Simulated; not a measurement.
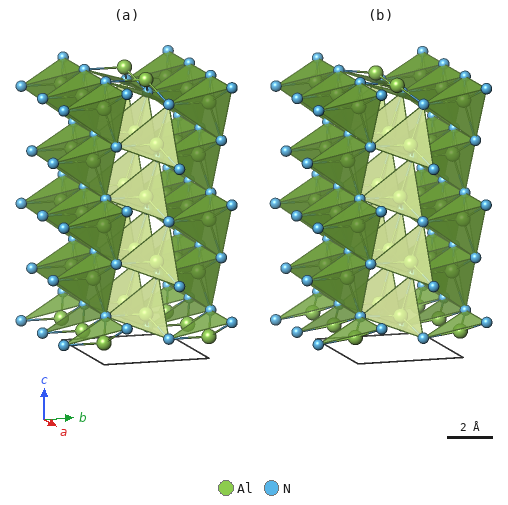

Left: a (1 0 0) slab of AlN as cut from the relaxed bulk. Right: the same structure after one change, at the same scale. The picture is a polyhedral view of the 2 × 1 repeat of the cell, outlined in the plane, without the vacuum, seen slightly off an axis.

All numbers below come from DFT PBEsol, scalar-relativistic, plane waves, PAW. (plane-wave cutoff 420 eV; occupations gaussian; no spin polarisation) The k-mesh is chosen for each cell (12×12×6, 9×6×1). Smearing widths differ between the runs.

The atoms of the slab are relaxed at the bulk's in-plane cell.

Question: How do the computed properties respond?

Answer: The surface energy (mean of the two faces) falls from 2.83 to 2.32 J/m². The top spacing, between the AlN and AlN planes, goes from 0.90 to 0.71 Å (−21.3 %), the bottom one (AlN to AlN) from 0.90 to 0.71 Å (−21.3 %). The top plane rumples by 0.22 Å. The cell stays as it was. The largest moves relative to the structure's centre, 0.29 Å, are those of Al atoms. Largest moves by element: Al 0.29 Å, N 0.05 Å. Among the bonded contacts that change: Al–N 1.904 → 1.768 to 1.910 Å, Al–N 1.891 → 1.834 to 1.960 Å.

Wall time of the runs, where recorded: PBEsol single point (2 runs, 4 to 20 atoms), 5 to 47 s each on 1 to 2 threads; PBEsol relaxation (20 atoms), 3.7 min on 2 threads. They ran on Arm Neoverse V1 or Intel Xeon 6975P-C (Granite Rapids). Each time covers all that its run computed. The hosts were shared, so the times are rough. The program was a development build.
